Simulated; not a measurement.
Here is a crystal structure:

```
Al Cu
1.0
     2.76112    0.00000    0.00000
     0.00000    2.76112    0.00000
     0.00000    0.00000    7.49774
Al Cu
3 1
Direct
  0.00000 0.00000 0.50000
  0.50000 0.50000 0.22008
  0.50000 0.50000 0.77992
  0.00000 0.00000 0.00000
```

Q: Say what kind of structure these coordinates give.

A: The material is Al₃Cu. Its lattice is primitive tetragonal, its space group P4/mmm (No. 123). Content of the cell: 3 Al, 1 Cu (Z = 1). Cu bonds to eight Al and four Cu in a distorted cuboctahedral arrangement (2.56 Å to Al, 2.76 Å to Cu). Al takes two kinds of site: 1b with twelve Al in a cuboctahedral arrangement at 2.76 to 2.87 Å; 2h with eight Al and four Cu in a distorted cuboctahedral arrangement (2.76 to 2.87 Å to Al, 2.56 Å to Cu). The bonds build a three-dimensional framework.

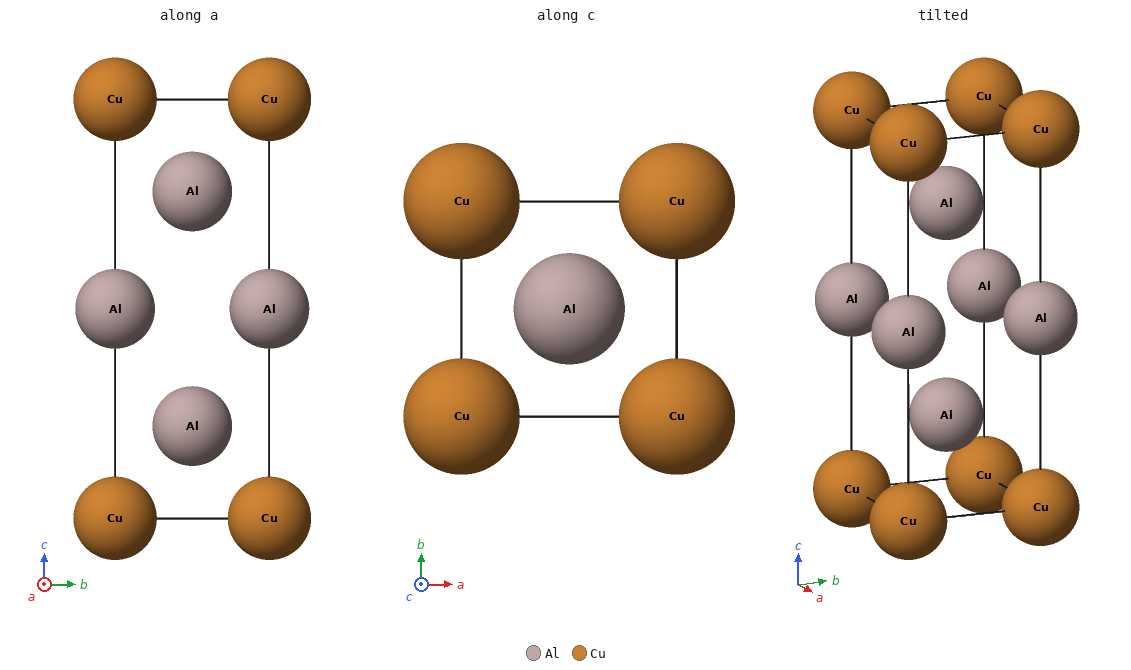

Spheres-only representation of a periodic structure, projected along the a axis, along the c axis and slightly off an axis. The edges of the conventional unit cell are marked.

The model was built from a structure listed in the Materials Project. Earlier steps of the study may have refined or changed the cell and positions. It was run through an electronic-structure code as a DFT input.

A run of the LDA phonon calculation behind this took 2.4 min on one thread of Intel Xeon Platinum 8488C (Sapphire Rapids), with a peak memory of 1.4 GiB. Launch command: `dft run input.yaml --threads 1 --pin off --max-ram 3072MiB --backend cpu --events-out ev --progress --plain --runs-dir out`. The host was shared, and the program was a development build.
